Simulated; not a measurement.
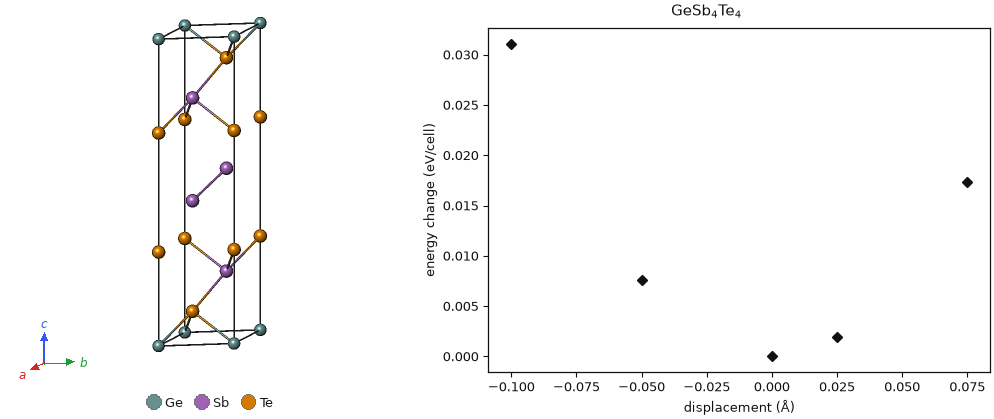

The figure shows the energy change against displacement for GeSb₄Te₄, space group P-3m1 (No. 164). The cell is drawn beside the plot.

The given structure:
```
CELL_PARAMETERS angstrom
4.32998 0.00000 0.00000
-2.16499 3.74988 0.00000
0.00000 0.00000 17.64861
ATOMIC_POSITIONS crystal
Ge 0.00000 0.00000 0.00000
Sb 0.33333 0.66667 0.54410
Sb 0.66667 0.33333 0.45590
Sb 0.66667 0.33333 0.79077
Sb 0.33333 0.66667 0.20923
Te 0.33333 0.66667 0.90452
Te 0.66667 0.33333 0.09548
Te 0.00000 0.00000 0.69397
Te 0.00000 0.00000 0.30603
```

Method: all atoms of one element of a crystal moved along a line, all else fixed, by plane-wave density functional theory with PAW datasets, free energies less that of the undisturbed cell, pressure positive in compression; scalar-relativistic. Level: PBE, no spin polarisation.

wave cutoff 420 eV; k mesh 12×12×2; occupations Gaussian; smearing width 0.03 eV; k shift (0, 0, 0) (mesh steps); start relaxed; moved element Te; direction (0, −0.8292, 0.5589) (Cartesian unit vector).

From this curve and the settings, what does the calculation give for the force along the direction (sum over moved atoms), pressure and gap on the k mesh at the same points?

The force along the direction (sum over moved atoms) falls from 0.64 eV/Å at displacement −0.100 Å to −0.47 eV/Å at 0.075 Å, and changes sign near 0.000 Å. The pressure goes from 0.120 GPa at displacement −0.100 Å to 0.067 GPa at 0.075 Å, not monotonically, with a low of 0.000 GPa at 0.000 Å. The gap on the k mesh stays open and runs from 0.078 eV at displacement −0.100 Å to 0.078 eV at 0.075 Å, with its largest value, 0.081 eV, at 0.000 Å.

| displacement (Å) | force along the direction (sum over moved atoms) (eV/Å) | pressure (GPa) | gap on the k mesh (eV) |
| --- | --- | --- | --- |
| −0.100 | 0.64 | 0.120 | 0.078 |
| −0.050 | 0.31 | 0.030 | 0.080 |
| 0.000 | 0.00 | 0.000 | 0.081 |
| 0.025 | −0.15 | 0.007 | 0.081 |
| 0.075 | −0.47 | 0.067 | 0.078 |

Timing: 5 of the runs behind this (PBE single point; inputs of 9 atoms) took 59 s to 2.5 min of wall time each (median 2.3 min), on 2 threads of Intel Xeon at 2.5 GHz (Skylake/Cascade Lake). Launch command: `dft run input.yaml --threads 2 --pin off --max-ram 5120MiB --backend cpu --events-out ev --progress --plain --runs-dir out`. The hosts were shared with other jobs. The program was a development build.
